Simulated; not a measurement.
The structure in question:

```
CELL_PARAMETERS angstrom
4.12270 0.00000 0.00000
0.00000 4.12270 0.00000
0.00000 0.00000 5.82678
ATOMIC_POSITIONS crystal
Tl 0.00000 0.00000 0.00000
Sb 0.50000 0.50000 0.50000
S 0.00000 0.00000 0.50858
S 0.50000 0.50000 0.00000
```

### What would you see if this were drawn?

The solid is TlSbS₂. Space group: P4mm (No. 99). Lattice: primitive tetragonal. One cell contains 1 Tl, 1 Sb, 2 S, 4 atoms in all. The polyhedra are SbS6 octahedra; they share corners and edges. Tl is coordinated by six S in an octahedral arrangement at 2.86 to 2.96 Å. The coordination shell of Sb holds six S in an octahedral arrangement at 2.91 Å. S takes two kinds of site: 1a with four Sb and two Tl in an octahedral arrangement (2.92 Å to Sb, 2.86 to 2.96 Å to Tl); 1b with four Tl and two Sb in an octahedral arrangement (2.92 Å to Tl, 2.91 Å to Sb). The bonds build a three-dimensional framework.

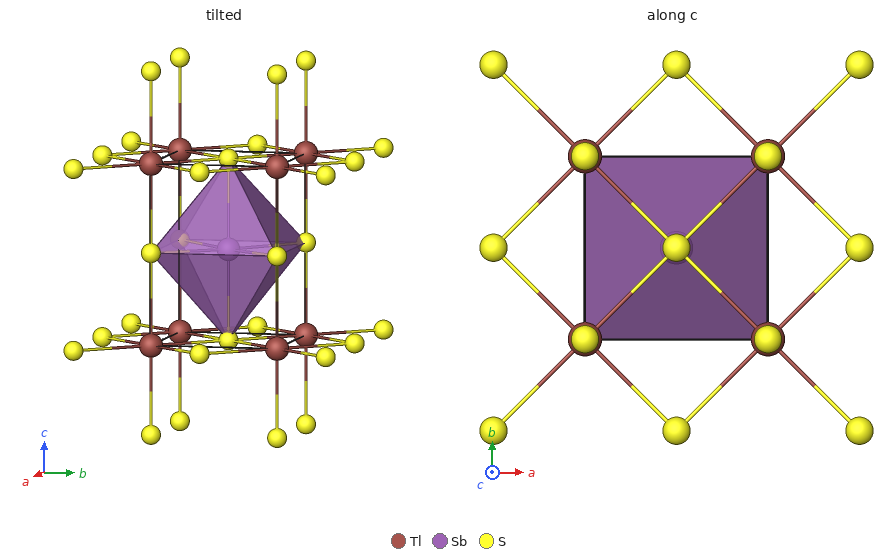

View slightly off an axis and along the c axis, drawn as a polyhedral model. The box is the conventional unit cell; atoms on or close to its faces, edges and corners are drawn wherever they repeat. Some neighbours outside the box are added. Colours: thallium brown, antimony purple, sulfur yellow.

The model was built from a structure listed in the Materials Project. Earlier steps of the study may have refined or changed the cell and positions. An electronic-structure calculation with the program was run on it.

The PBE single point behind this (4 atoms in its input) took 1.9 s of wall time on one thread (processor not recorded). Command: `dft run input.yaml --threads 1 --pin off --max-ram 1331MiB --backend cpu --events-out ev --progress --plain --runs-dir out`. The program was a development build.
